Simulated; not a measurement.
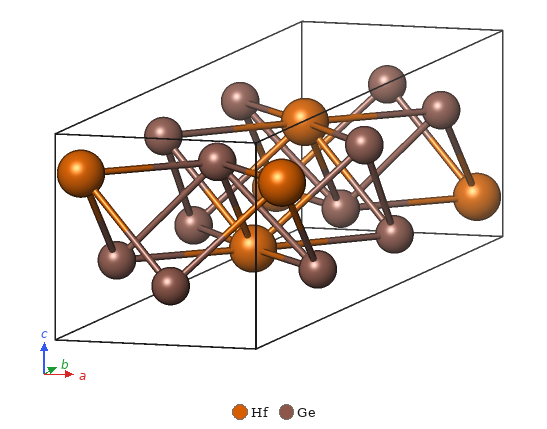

The crystal in a ball-and-stick representation, seen slightly off an axis. Lines trace the edges of the conventional unit cell. Cell: a = 3.84 Å, b = 14.98 Å, c = 3.79 Å, α = 90.00°, β = 90.00°, γ = 90.00°.

The initial geometry was a structure as deposited in the Crystallography Open Database. Earlier steps of the study may have refined or changed the cell and positions. The program was used for an electronic-structure calculation on it.

Q: What is this?

A: The stoichiometry is HfGe2. Space group Cmcm (No. 63), lattice base-centred orthorhombic. It has 12 atoms to the cell (4 Hf, 8 Ge). Each Hf is bonded to ten Ge at about 2.8 to 3.1 Å. Ge takes two kinds of site: 4c with four Hf and four Ge (about 2.9 Å to Hf, 2.7 Å to Ge); 4c with six Hf and two Ge (about 2.8 to 3.1 Å to Hf, 2.6 Å to Ge). Some metal-metal contacts may not be counted. The bonds build a three-dimensional framework.

Electronic-structure method: DFT PBE, scalar-relativistic, plane waves, PAW. Parameters: a basis cut at 420 eV, k-points about 0.17 Å⁻¹ apart, Gaussian smearing of 0.1 eV, no spin polarisation.

Q: What does the calculation say: metal or gapped?

A: No gap: in this calculation bands cross the Fermi level.

Q: List the Bader charges.

A: Hf +1.39 e; Ge -0.87 to -0.52 e.

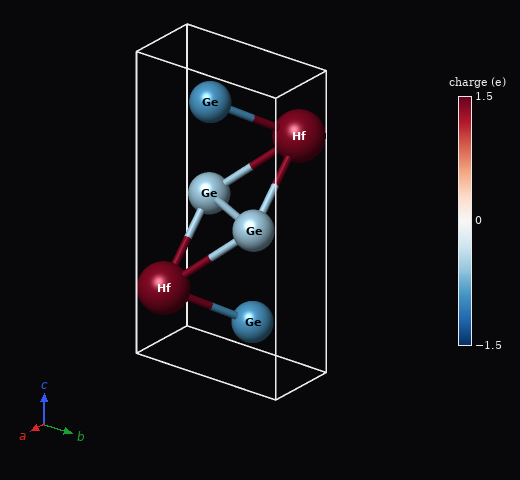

The atoms coloured by those charges. The run's cell of 6 atoms is drawn in a reduced setting, so axes and origin can differ from the first picture.

Q: Does this geometry sit at a stationary point of the energy?

A: Yes. All forces vanish to within 0.01 eV/Å. The pressure is 0.0 GPa, close to zero.

Timing: the PBE single point behind this (6 atoms in its input) took 11 min of wall time on one thread of Intel Xeon at 2.5 GHz (Skylake/Cascade Lake), with a peak memory of 1.6 GiB. Launch command: `dft run input.yaml --threads 1 --pin off --max-ram 2560MiB --backend cpu --events-out ev --progress --plain --runs-dir out`. The host was shared with other jobs. The program was a development build.
